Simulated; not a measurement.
# How SrHg converges under other mixers and occupations

Wanted: the cost and the effect of other mixers, smearings and limits on one cell of SrHg. System: SrHg, its deposited structure (space group Pm-3m); the cell holds 2 atoms. Source: COD entry 1523313; the sample's temperature and pressure aren't taken into account.

Program: an electronic-structure code. Level of theory: DFT PBE, PAW, plane waves, scalar-relativistic. These are calculated values, not measurements.

1 further run of the same task is left out (for a known fault of the program).

**1. The system as given**

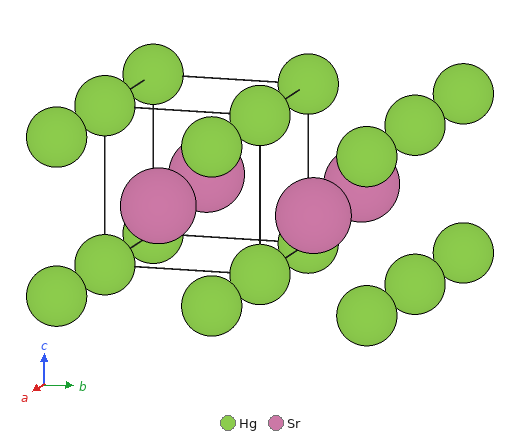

Start, viewed slightly off an axis; mercury green, strontium pink. 2×2×1 cells are drawn. Atoms on the faces are drawn again on the opposite ones.

As a file:

```
Hg Sr
1.0
     3.95500    0.00000    0.00000
     0.00000    3.95500    0.00000
     0.00000    0.00000    3.95500
Hg Sr
1 1
Direct
  0.00000 0.00000 0.00000
  0.50000 0.50000 0.50000
```

In tables a label like Sr2 counts atoms in the order of input.yaml; a structure file may count by element.

Changes shown after the default run: Fermi–Dirac width 0.01 eV, no switch to direct minimisation; Broyden, β 0.3, preconditioner Resta; cutoff 120 eV; cold smearing, width 0.3 eV; linear mixing, β 0.5, no preconditioner; Anderson, β 0.8, history 4, no preconditioner; fixed occupations; one k-point (Gamma), no switch to direct minimisation.

The search for lower states is off throughout, and inputs that name a mixer don't switch to direct minimisation unless they say so. Spin polarisation is off.

**2. Default SCF settings**

input.yaml

```yaml
crystal:
  lattice:
    - [3.955, 0.0, 0.0]
    - [0.0, 3.955, 0.0]
    - [0.0, 0.0, 3.955]
  atoms:
    - { symbol: Hg, position: [0.0, 0.0, 0.0] }
    - { symbol: Sr, position: [0.5, 0.5, 0.5] }
hamiltonian:
  xc: pbe
  pseudopotentials: { kind: paw }
basis:
  ecutwfc: 420
kpoints:
  mp_grid: { grid: [8, 8, 8] }
scf:
  occupations: { method: fermi_dirac, width: 0.05 }
  lower_state_search: "off"
output:
  forces: true
  stress: true
```

Command:

```
$ dft run input.yaml --threads 2 --pin off --max-ram 5120MiB --backend cpu --events-out ev --progress --plain --runs-dir out
```

The log of the run:

```text
Engine: dft, aarch64-unknown-linux-gnu
Pseudopotentials: kind: paw
Pseudopotential: Hg, paw, valence charge 20, recommended cutoff 420 eV (normal), Hg.paw
Pseudopotential: Sr, paw, valence charge 10, recommended cutoff 420 eV (normal), Sr.paw
Functional definition: PBE
  parameter kappa = 0.804
  parameter beta = 0.06672455060314922
  exchange = pbe_x(kappa = kappa, mu = beta*pi^2/3)
  correlation = pbe_c(beta = beta)
Crystal: 2 atoms, lattice volume = 61.864 Å³
Basis set: ecut = 420 eV, 1213 PW (Γ), exchange–correlation on 54×54×54 points (8 copies of the dense FFT grid, shifted against one another)
Bands: 19, of which v1, the nominal top of the filled ones, is band 15 counted from 1 (14 counted from 0)
Symmetry: 48 space group operations
Space group: Pm-3m (ITA 221), of the structure as read, at distance tolerance 4.0e-5 Å
k-points: 35 of 512
Non-local potential: Hg, projectors of the file, l = 0: 3, l = 1: 2, l = 2: 2, l = 3: 1
Non-local potential: Sr, projectors of the file, l = 0: 3, l = 1: 2, l = 2: 2
PAW form: soft (Blöchl's): semilocal exchange-correlation on the pseudo side does not see the compensation charge
PAW one-centre angular grid: Hg, 590 points (default); XC on 64 Gauss nodes
PAW one-centre angular grid: Sr, 110 points (default); XC on 64 Gauss nodes
Initial density: superposition of atomic densities (neutral atoms: chi_scale 0, normalization atom), corrected by the library's trained network
Initial wavefunctions: pseudopotential atomic-orbital guess
Functional: x = pbe(κ = 0.804, μ = 0.2195149727645171), c = pbe(β = 0.06672455060314922)
SCF iter   1: F=—  HF=-17358.730107 eV  |F-HF|=—  |Δ(HF+E_count)|=         —  Δρ=9.29e-4  dr2=8.57e-4  ethr=1.77e-3  ⟨swp⟩=6.6  Hψ=3547  notcnv=0
preconditioner: auto → Kerker (q_TF=auto, 2.418 Å⁻¹)  [metal: Δε(μ)=0.097 eV  Ē_g=12.046 eV  σ=0.050 eV  W_gap=0.43  n_scr=18 (ndim 8)  ℏωp=21.1 eV  f_vac=0.000  D(μ)=1.62/eV (n_scr^D=6)]
SCF iter   2: F=—  HF=-17358.732960 eV  |F-HF|=—  |Δ(HF+E_count)|=   2.85e-3  Δρ=5.85e-4  dr2=2.39e-4  ethr=2.86e-6  ⟨swp⟩=3.0  Hψ=1749  notcnv=0
SCF iter   3: F=—  HF=-17358.733092 eV  |F-HF|=—  |Δ(HF+E_count)|=   1.32e-4  Δρ=2.78e-4  dr2=7.94e-5  ethr=7.96e-7  ⟨swp⟩=2.7  Hψ=1146  notcnv=0
SCF iter   4: F=—  HF=-17358.733112 eV  |F-HF|=—  |Δ(HF+E_count)|=   2.04e-5  Δρ=1.33e-4  dr2=2.11e-5  ethr=2.65e-7  ⟨swp⟩=2.0  Hψ=730  notcnv=0
SCF iter   5: F=—  HF=-17358.733109 eV  |F-HF|=—  |Δ(HF+E_count)|=   2.92e-6  Δρ=5.91e-5  dr2=4.48e-6  ethr=7.02e-8  ⟨swp⟩=2.0  Hψ=732  notcnv=0
SCF iter   6: F=—  HF=-17358.733108 eV  |F-HF|=—  |Δ(HF+E_count)|=   1.27e-6  Δρ=1.59e-5  dr2=4.24e-7  ethr=1.49e-8  ⟨swp⟩=2.1  Hψ=887  notcnv=0
SCF iter   7: F=-17358.733108 eV  HF=-17358.733108 eV  |F-HF|=8.08e-10  |Δ(HF+E_count)|=   1.48e-7  Δρ=3.11e-6  dr2=4.93e-9  ethr=3.33e-10  ⟨swp⟩=5.4  Hψ=2525  notcnv=0
SCF 1 converged in 7 iterations: F = -17358.733108 eV  dr2 = 4.93e-9
SCF converged after 7 iterations
Free energy (F): -17358.733108 eV
Harris-Foulkes:  -17358.733108 eV  (|F-HF|=8.08e-10)
Internal energy: -17358.719650 eV  (E = F + TS)
E sigma→0 (E₀):  -17358.726379 eV
Entropy (-TS):   -0.013458 eV (-6.729 meV/atom)
Fermi energy:    10.566662 eV
--- Per-component energies (eV) ---
  E_band       = -556.919985
  E_kinetic    = 849.161890
  E_local      = -3790.527421  (includes V_loc(G=0)·N_el)
  E_nonlocal   = 272.650702
  E_hartree    = 1509.343348
  E_xc         = -394.456873
  E_vxc        = -425.273478  (∫ρ·V_xc dr)
  E_paw        = -12638.384468  (= ΣΔE_a)
  E_vpaw       = -481.615929  (= ΣTr[D̂ρ^β])
  E_aug_tail   = 0.000930  (compensation charges beyond the density's cutoff)
  E_ewald      = -3166.507759
  E_smearing   = -0.013458  (= −TS)
  E_closure    = -0.000000  (closes the sum)
  Σ components = -17358.733108   (vs F -17358.733108, Δ=0.00e0)
--- Forces (eV/Å), atoms counted from 1 ---
  atom   1  Hg     0.00000000     0.00000000     0.00000000
  atom   2  Sr    -0.00000000     0.00000000    -0.00000000
  max |Σ_I F_I| component: 2.53e-30 eV/Å
--- Stress (GPa, compression-positive) ---
        1.256706       0.000000       0.000000
        0.000000       1.256706       0.000000
        0.000000       0.000000       1.256706
  P = ⅓ Tr σ = 1.2567 GPa (12.567 kbar)
```

Wall time 1.1 s (2 threads of Arm Neoverse V2, shared host); peak memory 0.32 GiB.

With the default settings (MSR1 mixing, preconditioner Kerker) the run converges in 7 iterations, with no gap on the k-mesh.

**3. Fermi–Dirac width 0.01 eV, no switch to direct minimisation**

input.yaml, as its differences from that of step 2:

```diff
@@ -16,4 +16,7 @@
 scf:
-  occupations: { method: fermi_dirac, width: 0.05 }
+  occupations: { method: fermi_dirac, width: 0.01 }
   lower_state_search: "off"
+  algorithm: density_mixing
+  max_iter: 50
+  mixing: {}
 output:
```

Command:

```
$ dft run input.yaml --threads 2 --pin off --max-ram 5120MiB --backend cpu --events-out ev --progress --plain --runs-dir out
```

The log of the run:

```text
[... 23 lines as in an earlier run ...]
SCF iter   1: F=—  HF=-17358.723764 eV  |F-HF|=—  |Δ(HF+E_count)|=         —  Δρ=8.96e-4  dr2=7.45e-4  ethr=1.77e-3  ⟨swp⟩=7.4  Hψ=3683  notcnv=0
preconditioner: auto → Resta (q_TF=auto, 2.418 Å⁻¹)  ε∞=4.1  [insulator: Δε(μ)=0.097 eV  Ē_g=12.046 eV  σ=0.010 eV  W_gap=0.75  n_scr=18 (ndim 8)  ℏωp=21.1 eV  f_vac=0.000  D(μ)=2.50/eV (n_scr^D=18)  ε∞_Penn≈4.1]
SCF iter   2: F=—  HF=-17358.726597 eV  |F-HF|=—  |Δ(HF+E_count)|=   2.83e-3  Δρ=5.41e-4  dr2=1.68e-4  ethr=2.48e-6  ⟨swp⟩=3.0  Hψ=1998  notcnv=0  defer=5
SCF iter   3: F=—  HF=-17358.726693 eV  |F-HF|=—  |Δ(HF+E_count)|=   9.67e-5  Δρ=2.77e-4  dr2=4.88e-5  ethr=5.62e-7  ⟨swp⟩=2.6  Hψ=1136  notcnv=0  defer=5
SCF iter   4: F=—  HF=-17358.726738 eV  |F-HF|=—  |Δ(HF+E_count)|=   4.49e-5  Δρ=6.38e-5  dr2=4.66e-6  ethr=1.63e-7  ⟨swp⟩=2.1  Hψ=749  notcnv=0  defer=5
SCF iter   5: F=—  HF=-17358.726738 eV  |F-HF|=—  |Δ(HF+E_count)|=   1.14e-7  Δρ=2.87e-5  dr2=8.80e-7  ethr=1.55e-8  ⟨swp⟩=2.0  Hψ=748  notcnv=0  defer=5
SCF iter   6: F=-17358.726738 eV  HF=-17358.726738 eV  |F-HF|=3.47e-8  |Δ(HF+E_count)|=   2.31e-7  Δρ=5.03e-6  dr2=4.08e-8  ethr=3.33e-10  ⟨swp⟩=3.9  Hψ=2717  notcnv=0
SCF 1 converged in 6 iterations: F = -17358.726738 eV  dr2 = 4.08e-8
SCF converged after 6 iterations
Free energy (F): -17358.726738 eV
Harris-Foulkes:  -17358.726738 eV  (|F-HF|=3.47e-8)
Internal energy: -17358.725949 eV  (E = F + TS)
E sigma→0 (E₀):  -17358.726343 eV
Entropy (-TS):   -0.000789 eV (-0.395 meV/atom)
Fermi energy:    10.553425 eV
--- Per-component energies (eV) ---
  E_band       = -556.923047
  E_kinetic    = 849.147758
  E_local      = -3790.542721  (includes V_loc(G=0)·N_el)
  E_nonlocal   = 272.664911
  E_hartree    = 1509.358789
  E_xc         = -394.452519
  E_vxc        = -425.268362  (∫ρ·V_xc dr)
  E_paw        = -12638.395338  (= ΣΔE_a)
  E_vpaw       = -481.634481  (= ΣTr[D̂ρ^β])
  E_aug_tail   = 0.000930  (compensation charges beyond the density's cutoff)
  E_ewald      = -3166.507759
  E_smearing   = -0.000789  (= −TS)
  E_closure    = 0.000000  (closes the sum)
  Σ components = -17358.726738   (vs F -17358.726738, Δ=0.00e0)
--- Forces (eV/Å), atoms counted from 1 ---
  atom   1  Hg    -0.00000000    -0.00000000    -0.00000000
  atom   2  Sr    -0.00000000     0.00000000     0.00000000
  max |Σ_I F_I| component: 2.33e-30 eV/Å
--- Stress (GPa, compression-positive) ---
        1.250822      -0.000000       0.000000
       -0.000000       1.250822      -0.000000
        0.000000      -0.000000       1.250822
  P = ⅓ Tr σ = 1.2508 GPa (12.508 kbar)
```

It took 1 s on 2 threads of Arm Neoverse V2, shared host; peak memory 0.32 GiB.

6 iterations against 7; free energy shifted by +3.2 meV/atom, zero-width estimate unchanged.

**4. Broyden, β 0.3, preconditioner Resta**

input.yaml, as its differences from that of step 3:

```diff
@@ -16,3 +16,3 @@
 scf:
-  occupations: { method: fermi_dirac, width: 0.01 }
+  occupations: { method: fermi_dirac, width: 0.05 }
   lower_state_search: "off"
@@ -20,3 +20,3 @@
   max_iter: 50
-  mixing: {}
+  mixing: { algorithm: broyden, beta: 0.3, preconditioner: resta }
 output:
```

Command:

```
$ dft run input.yaml --threads 2 --pin off --max-ram 5120MiB --backend cpu --events-out ev --progress --plain --runs-dir out
```

The log of the run:

```text
[... 23 lines as in an earlier run ...]
SCF iter   1: F=—  HF=-17358.730115 eV  |F-HF|=—  |Δ(HF+E_count)|=         —  Δρ=9.29e-4  dr2=8.57e-4  ethr=1.77e-3  ⟨swp⟩=6.6  Hψ=3547  notcnv=0
preconditioner: resta → none: no Penn estimate of ε∞ (the spectrum reads as a metal's), so the residual is mixed unfiltered; type scf.mixing.eps_inf to filter at a value of your own  [metal: Δε(μ)=0.097 eV  Ē_g=12.046 eV  σ=0.050 eV  W_gap=0.43  ℏωp=21.1 eV]
SCF iter   2: F=—  HF=-17358.732896 eV  |F-HF|=—  |Δ(HF+E_count)|=   2.78e-3  Δρ=6.25e-4  dr2=2.16e-4  ethr=2.86e-6  ⟨swp⟩=3.0  Hψ=1745  notcnv=0  κ⁻¹=1.0e0(r=1)
SCF iter   3: F=—  HF=-17358.732987 eV  |F-HF|=—  |Δ(HF+E_count)|=   9.12e-5  Δρ=4.18e-4  dr2=8.85e-5  ethr=7.20e-7  ⟨swp⟩=1.5  Hψ=784  notcnv=0  κ⁻¹=4.0e-2(r=2)
SCF iter   4: F=—  HF=-17358.733101 eV  |F-HF|=—  |Δ(HF+E_count)|=   1.14e-4  Δρ=1.22e-4  dr2=7.58e-6  ethr=2.95e-7  ⟨swp⟩=2.6  Hψ=964  notcnv=0  κ⁻¹=2.1e-3(r=3)
SCF iter   5: F=—  HF=-17358.733108 eV  |F-HF|=—  |Δ(HF+E_count)|=   6.52e-6  Δρ=1.84e-5  dr2=1.72e-7  ethr=2.53e-8  ⟨swp⟩=2.0  Hψ=912  notcnv=0  κ⁻¹=5.2e-5(r=4)
SCF iter   6: F=-17358.733108 eV  HF=-17358.733108 eV  |F-HF|=1.84e-8  |Δ(HF+E_count)|=   2.47e-8  Δρ=9.39e-6  dr2=4.13e-8  ethr=3.33e-10  ⟨swp⟩=4.7  Hψ=2290  notcnv=0
SCF 1 converged in 6 iterations: F = -17358.733108 eV  dr2 = 4.13e-8
SCF converged after 6 iterations
Stability not checked: this state was not tested for a lower state beside it, because the mixer in use, unlike msr1, does not test its closes by its own steps (another_mixer; see scf.mixing.algorithm and scf.lower_state_search)
Free energy (F): -17358.733108 eV
Harris-Foulkes:  -17358.733108 eV  (|F-HF|=1.84e-8)
Internal energy: -17358.719650 eV  (E = F + TS)
E sigma→0 (E₀):  -17358.726379 eV
Entropy (-TS):   -0.013458 eV (-6.729 meV/atom)
Fermi energy:    10.566668 eV
[... 24 lines left out: energy terms, forces, stress ...]
```

Wall time 0.97 s (2 threads of Arm Neoverse V2, shared host); peak memory 0.32 GiB.

6 iterations against 7; the same free energy.

The log resolves the Resta preconditioner to none for this spectrum, so the residual was mixed unfiltered.

**5. Cutoff 120 eV**

input.yaml, as its differences from that of step 4:

```diff
@@ -12,3 +12,3 @@
 basis:
-  ecutwfc: 420
+  ecutwfc: 120
 kpoints:
@@ -18,5 +18,3 @@
   lower_state_search: "off"
-  algorithm: density_mixing
   max_iter: 50
-  mixing: { algorithm: broyden, beta: 0.3, preconditioner: resta }
 output:
```

Command:

```
$ dft run input.yaml --threads 2 --pin off --max-ram 5120MiB --backend cpu --events-out ev --progress --plain --runs-dir out
```

The log of the run:

```text
Warning: basis.ecutwfc = 120 eV is below the records' recommended 420 eV, and the density's cutoff is lower with it unless basis.ecutrho_ratio is high enough to keep the records' density cutoff: compare with a run at a higher cutoff
[... 10 lines as in an earlier run ...]
Basis set: ecut = 120 eV, 179 PW (Γ), exchange–correlation on 30×30×30 points (8 copies of the dense FFT grid, shifted against one another)
[... 12 lines as in an earlier run ...]
SCF iter   1: F=—  HF=-17253.169269 eV  |F-HF|=—  |Δ(HF+E_count)|=         —  Δρ=4.42e-1  dr2=1.10e2  ethr=1.77e-3  ⟨swp⟩=5.5  Hψ=3064  notcnv=0
preconditioner: auto → Kerker (q_TF=auto, 2.418 Å⁻¹)  [metal: Δε(μ)=0.035 eV  Ē_g=10.073 eV  σ=0.050 eV  W_gap=0.17  n_scr=18 (ndim 8)  ℏωp=21.1 eV  f_vac=0.000  D(μ)=2.24/eV (n_scr^D=18)]
SCF iter   2: F=—  HF=-17227.232255 eV  |F-HF|=—  |Δ(HF+E_count)|=    2.59e1  Δρ=2.94e-1  dr2=5.16e1  ethr=1.77e-3  ⟨swp⟩=2.1  Hψ=1611  notcnv=0  defer=1
SCF iter   3: F=—  HF=-17203.841934 eV  |F-HF|=—  |Δ(HF+E_count)|=    2.34e1  Δρ=5.79e-2  dr2=5.01e0  ethr=1.77e-3  ⟨swp⟩=3.0  Hψ=1840  notcnv=0
SCF iter   4: F=—  HF=-17202.288023 eV  |F-HF|=—  |Δ(HF+E_count)|=    1.55e0  Δρ=3.20e-2  dr2=1.67e0  ethr=1.77e-3  ⟨swp⟩=2.0  Hψ=1330  notcnv=0
SCF iter   5: F=—  HF=-17201.555846 eV  |F-HF|=—  |Δ(HF+E_count)|=   7.32e-1  Δρ=8.57e-3  dr2=1.44e-1  ethr=1.77e-3  ⟨swp⟩=2.1  Hψ=1323  notcnv=0
SCF iter   6: F=—  HF=-17201.485600 eV  |F-HF|=—  |Δ(HF+E_count)|=   7.02e-2  Δρ=1.60e-3  dr2=4.32e-3  ethr=4.81e-4  ⟨swp⟩=2.0  Hψ=1172  notcnv=0
SCF iter   7: F=—  HF=-17201.483963 eV  |F-HF|=—  |Δ(HF+E_count)|=   1.64e-3  Δρ=3.99e-4  dr2=1.66e-4  ethr=1.44e-5  ⟨swp⟩=2.0  Hψ=926  notcnv=0
SCF iter   8: F=—  HF=-17201.483940 eV  |F-HF|=—  |Δ(HF+E_count)|=   2.25e-5  Δρ=7.20e-5  dr2=5.49e-6  ethr=5.52e-7  ⟨swp⟩=2.0  Hψ=906  notcnv=0
SCF iter   9: F=—  HF=-17201.481778 eV  |F-HF|=—  |Δ(HF+E_count)|=   2.16e-3  Δρ=3.53e-5  dr2=8.53e-7  ethr=1.83e-8  ⟨swp⟩=2.7  Hψ=1217  notcnv=0
SCF iter  10: F=-17201.481778 eV  HF=-17201.481778 eV  |F-HF|=3.09e-9  |Δ(HF+E_count)|=   3.99e-7  Δρ=1.03e-5  dr2=7.98e-8  ethr=3.33e-10  ⟨swp⟩=2.2  Hψ=2342  notcnv=0
SCF 1 converged in 10 iterations: F = -17201.481778 eV  dr2 = 7.98e-8
SCF converged after 10 iterations
Free energy (F): -17201.481778 eV
Harris-Foulkes:  -17201.481778 eV  (|F-HF|=3.09e-9)
Internal energy: -17201.470394 eV  (E = F + TS)
E sigma→0 (E₀):  -17201.476086 eV
Entropy (-TS):   -0.011384 eV (-5.692 meV/atom)
Fermi energy:    12.120210 eV
--- Per-component energies (eV) ---
  E_band       = -732.064754
  E_kinetic    = 903.745016
  E_local      = -3292.672570  (includes V_loc(G=0)·N_el)
  E_nonlocal   = 123.474153
  E_hartree    = 1164.737581
  E_xc         = -409.444226
  E_vxc        = -447.430016  (∫ρ·V_xc dr)
  E_paw        = -12524.793756  (= ΣΔE_a)
  E_vpaw       = -348.661369  (= ΣTr[D̂ρ^β])
  E_aug_tail   = -0.008833  (compensation charges beyond the density's cutoff)
  E_ewald      = -3166.507759
  E_smearing   = -0.011384  (= −TS)
  E_closure    = 0.000000  (closes the sum)
  Σ components = -17201.481778   (vs F -17201.481778, Δ=0.00e0)
--- Forces (eV/Å), atoms counted from 1 ---
  atom   1  Hg    -0.00000000     0.00000000     0.00000000
  atom   2  Sr     0.00000000    -0.00000000     0.00000000
  max |Σ_I F_I| component: 5.92e-31 eV/Å
--- Stress (GPa, compression-positive) ---
       -4.668281       0.000000       0.000000
        0.000000      -4.668281       0.000000
        0.000000       0.000000      -4.668281
  P = ⅓ Tr σ = -4.6683 GPa (-46.683 kbar)
```

It took 0.43 s on 2 threads of Arm Neoverse V2, shared host; peak memory 0.26 GiB.

Compared with step 2: free energy shifted by +78626 meV/atom, so these numbers say nothing of the material, pressure -4.7 GPa against 1.3; 10 iterations in place of 7.

The setting is a deliberately weak one: read the shift, not the values.

**6. Cold smearing, width 0.3 eV**

input.yaml, as its differences from that of step 5:

```diff
@@ -12,3 +12,3 @@
 basis:
-  ecutwfc: 120
+  ecutwfc: 420
 kpoints:
@@ -16,3 +16,3 @@
 scf:
-  occupations: { method: fermi_dirac, width: 0.05 }
+  occupations: { method: cold, width: 0.3 }
   lower_state_search: "off"
```

Command:

```
$ dft run input.yaml --threads 2 --pin off --max-ram 5120MiB --backend cpu --events-out ev --progress --plain --runs-dir out
```

The log of the run:

```text
[... 23 lines as in an earlier run ...]
SCF iter   1: F=—  HF=-17358.725614 eV  |F-HF|=—  |Δ(HF+E_count)|=         —  Δρ=9.35e-4  dr2=8.79e-4  ethr=1.77e-3  ⟨swp⟩=5.9  Hψ=3380  notcnv=0
preconditioner: auto → Kerker (q_TF=auto, 2.418 Å⁻¹)  [metal: Δε(μ)=0.097 eV  Ē_g=12.046 eV  σ=0.300 eV  W_gap=0.21  n_scr=18 (ndim 8)  ℏωp=21.1 eV  f_vac=0.000  D(μ)=1.55/eV (n_scr^D=6)]
SCF iter   2: F=—  HF=-17358.728502 eV  |F-HF|=—  |Δ(HF+E_count)|=   2.89e-3  S|Δr|=    0.00e0  Δρ=5.98e-4  dr2=2.61e-4  ethr=2.93e-6  ⟨swp⟩=3.0  Hψ=1726  notcnv=0
SCF iter   3: F=—  HF=-17358.728631 eV  |F-HF|=—  |Δ(HF+E_count)|=   1.29e-4  S|Δr|=    0.00e0  Δρ=2.86e-4  dr2=8.64e-5  ethr=8.69e-7  ⟨swp⟩=2.6  Hψ=1097  notcnv=0
SCF iter   4: F=—  HF=-17358.728652 eV  |F-HF|=—  |Δ(HF+E_count)|=   2.09e-5  S|Δr|=    0.00e0  Δρ=1.41e-4  dr2=2.34e-5  ethr=2.88e-7  ⟨swp⟩=2.0  Hψ=732  notcnv=0
SCF iter   5: F=—  HF=-17358.728649 eV  |F-HF|=—  |Δ(HF+E_count)|=   3.43e-6  S|Δr|=    0.00e0  Δρ=6.49e-5  dr2=5.26e-6  ethr=7.81e-8  ⟨swp⟩=2.0  Hψ=734  notcnv=0
SCF iter   6: F=—  HF=-17358.728647 eV  |F-HF|=—  |Δ(HF+E_count)|=   1.51e-6  S|Δr|=    0.00e0  Δρ=1.89e-5  dr2=5.71e-7  ethr=1.75e-8  ⟨swp⟩=2.0  Hψ=889  notcnv=0
SCF iter   7: F=-17358.728647 eV  HF=-17358.728647 eV  |F-HF|=8.48e-10  |Δ(HF+E_count)|=   2.03e-7  S|Δr|=    0.00e0  Δρ=3.39e-6  dr2=6.41e-9  ethr=3.33e-10  ⟨swp⟩=3.9  Hψ=2782  notcnv=0
SCF 1 converged in 7 iterations: F = -17358.728647 eV  dr2 = 6.41e-9
SCF converged after 7 iterations
Stability not checked: this state was not tested for a lower state beside it, because cold or Methfessel-Paxton smearing, or corrected tetrahedra, fill the levels in a way that the test cannot read (fill_not_monotonic; see scf.lower_state_search)
Free energy (F): -17358.728647 eV
Harris-Foulkes:  -17358.728647 eV  (|F-HF|=8.48e-10)
Internal energy: -17358.726212 eV  (E = F + TS)
E sigma→0 (E₀):  -17358.727835 eV
Entropy (-TS):   -0.002435 eV (-1.217 meV/atom)
Fermi energy:    10.564464 eV
--- Per-component energies (eV) ---
  E_band       = -556.946340
  E_kinetic    = 849.139573
  E_local      = -3790.503065  (includes V_loc(G=0)·N_el)
  E_nonlocal   = 272.660611
  E_hartree    = 1509.318478
  E_xc         = -394.453867
  E_vxc        = -425.269068  (∫ρ·V_xc dr)
  E_paw        = -12638.381114  (= ΣΔE_a)
  E_vpaw       = -481.608620  (= ΣTr[D̂ρ^β])
  E_aug_tail   = 0.000930  (compensation charges beyond the density's cutoff)
  E_ewald      = -3166.507759
  E_smearing   = -0.002435  (= −TS)
  E_closure    = 0.000000  (closes the sum)
  Σ components = -17358.728647   (vs F -17358.728647, Δ=0.00e0)
--- Forces (eV/Å), atoms counted from 1 ---
  atom   1  Hg    -0.00000000    -0.00000000    -0.00000000
  atom   2  Sr    -0.00000000     0.00000000    -0.00000000
  max |Σ_I F_I| component: 1.59e-30 eV/Å
--- Stress (GPa, compression-positive) ---
        1.253550       0.000000       0.000000
       -0.000000       1.253550       0.000000
        0.000000       0.000000       1.253550
  P = ⅓ Tr σ = 1.2535 GPa (12.535 kbar)
```

It took 1.6 s on 2 threads of Arm Neoverse V2, shared host; peak memory 0.32 GiB.

The count stays at 7. Against the default run: free energy shifted by +2.2 meV/atom, zero-width estimate shifted by -0.7 meV/atom.

(Part 1 of 2 ends here.)
